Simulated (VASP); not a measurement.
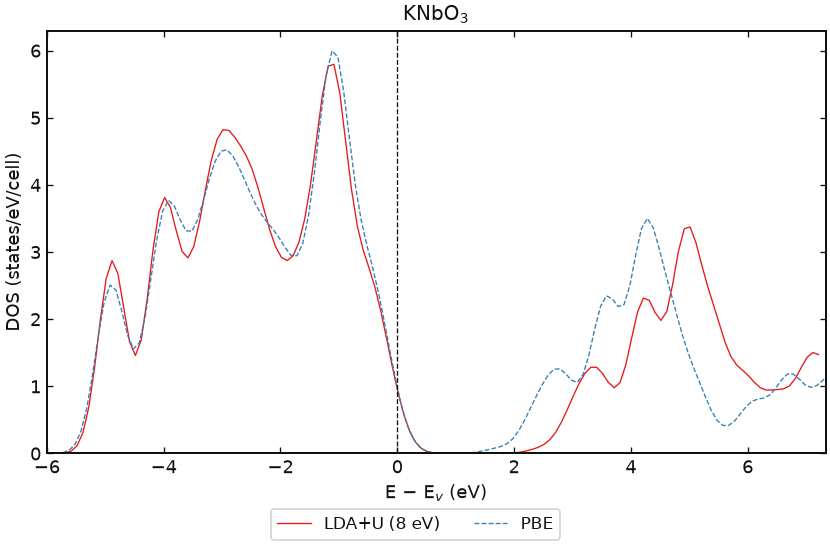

Total densities of states of KNbO₃, space group P4mm (No. 99), 5 atoms in the cell (a = 3.996 Å, c = 4.063 Å (tetragonal axes)), by two methods on the same cell. The DOS curves are built from the levels of the k mesh with Gaussians 0.55 eV wide, which also blur the band edges; ripples of that width can come from the mesh. Each is counted from its own valence-band top.

### How do the methods compare?

LDA+U (8 eV) gives a gap of 2.41 eV and PBE gives a gap of 1.66 eV.

Settings. LDA+U (8 eV): Nb d U = 8 eV, J = 1.0 eV, VASP PAW LDA potentials, release 64 (Nb_sv, K_sv, O), no spin polarisation, no spin-orbit coupling, 7×7×7 k mesh, 520 eV cutoff, tetrahedron occupations (VASP 6.6.1). PBE: VASP PAW PBE potentials, release 64 (Nb_sv, K_sv, O), no spin polarisation, no spin-orbit coupling, 7×7×7 k mesh, 520 eV cutoff, Fermi-Dirac smearing of 0.05 eV (VASP).

Gaps are the smallest over all k points computed. An odd mesh through Γ misses points on the zone boundary, where band edges often lie. Most measured crystals of this composition in the Crystallography Open Database have another space group (No. 38). LDA, GGA and most meta-GGA functionals understate gaps.

Wall-clock times with 5 atoms in the input: PBE single point, 35 s on one MPI rank of Intel Xeon 6975P-C (Granite Rapids); LDA+U single point, 69 s on one MPI rank of AMD EPYC 7R13 (Zen 3). Each time covers all that its run computed. The hosts were shared, so the times are rough.
